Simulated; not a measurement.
Take the following structure.

```yaml
crystal:
  lattice:
    - [-4.91721, 0.00000, -0.01034]
    - [0.00000, -4.91729, 0.00000]
    - [2.44835, 2.45865, 4.84986]
  atoms:
    - { symbol: P, position: [0.00000, 0.00000, 0.00000] }
    - { symbol: P, position: [0.00000, 0.50000, 0.00000] }
    - { symbol: P, position: [0.50000, 0.00000, 0.00000] }
    - { symbol: P, position: [0.50000, 0.50000, 0.00000] }
    - { symbol: P, position: [0.74998, 0.24998, 0.49996] }
    - { symbol: P, position: [0.74998, 0.74998, 0.49996] }
    - { symbol: P, position: [0.24998, 0.24998, 0.49996] }
    - { symbol: P, position: [0.24998, 0.74998, 0.49996] }
```

### What does this file describe?

The element is phosphorus. Strictly the space group is P4/mmm (No. 123, within 0.01 Å). It is a distorted form of a primitive cubic structure, space group Pm-3m (No. 221) within 0.25 Å: simple cubic (α-Po type). The cell holds eight atoms.

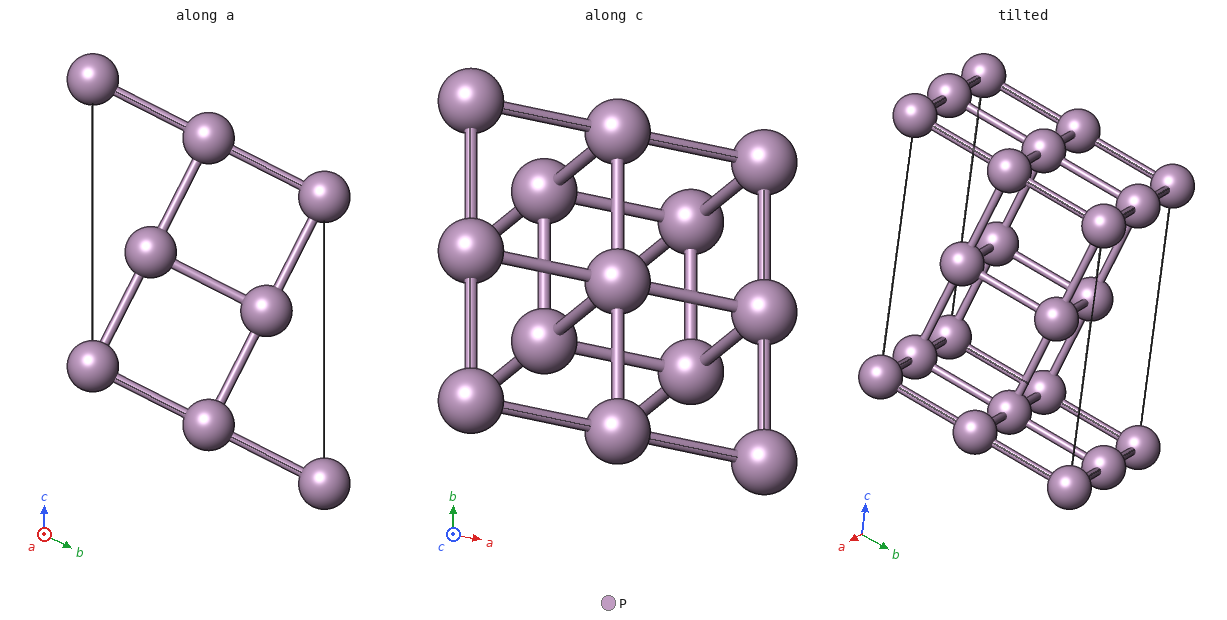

Drawn in the ball-and-stick manner and seen along the a axis, along the c axis and slightly off an axis. Lines trace the edges of the unit cell. Colours: phosphorus pink.

Starting structure: a structure listed in the Materials Project. Earlier steps of the study may have refined or changed the cell and positions. It went into a calculation with the program.

Time and hardware: the PBE single point behind this (8 atoms in its input) took 82 s of wall time on one thread of Intel Xeon 6975P-C (Granite Rapids), with a peak memory of 1.7 GiB. The command was `dft run input.yaml --threads 1 --pin off --max-ram 2560MiB --backend cpu --events-out ev --progress --plain --runs-dir out`. The host was shared, so the time is rough. The program was a development build.
